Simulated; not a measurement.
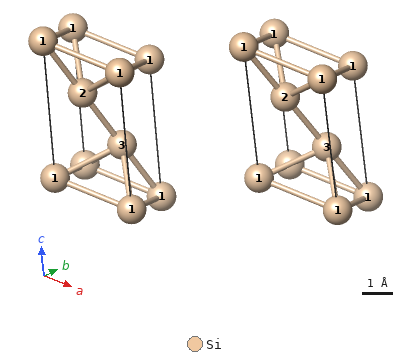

Two geometries of a crystal of Si (set up in Im-3m), drawn at one scale. One is the start of a relaxation, the other its converged end. Style: ball-and-stick. Shown: the cell of the calculation, slightly off an axis.

The calculation used DFT PBE+D3(BJ), scalar-relativistic, plane waves, PAW. Settings: plane-wave cutoff 420 eV; k-point mesh 12 × 12 × 12; occupations gaussian; smearing width 0.1 eV; no spin polarisation; cell and atoms relaxed; force threshold 0.015 eV/Å; at most 60 steps.

Which of the two is the end point?

The left one is the relaxed one. Case: 3 of 3 Pb sites taken by Si, cell and atoms relaxed. The energy falls by 5.7 meV per atom in 7 accepted moves (10 points after the start). All forces vanish by symmetry, so only the cell relaxes. Pressure: 0.14 GPa at the start and 0.05 GPa at the end. The line search rejected the trial steps at points 5, 8 of the run, counted from 0. The SCF was repeated once at an unchanged geometry on a basis and grid sized afresh for the cell, which shifted the energy by 0.1 meV per atom at most. The atoms keep their places relative to the cell (all moves are under 0.005 Å). The drawn cell changes as follows: a = b 3.029 → 2.952 Å (−2.5 %), c 5.023 → 5.206 Å (+3.7 %), α 107.5° → 106.5°, β 107.5° → 106.5°; the volume changes by −0.3 %. Among the contacts that change: Si1–Si1 3.029 → 2.952 Å. The space group (tolerance 0.01 Å) goes from Im-3m (No. 229) to I4/mmm (No. 139). The run took 28 s on 1 thread of Intel(R) Xeon(R) 6975P-C (Granite Rapids), on a shared host, peak memory 0.42 GiB.
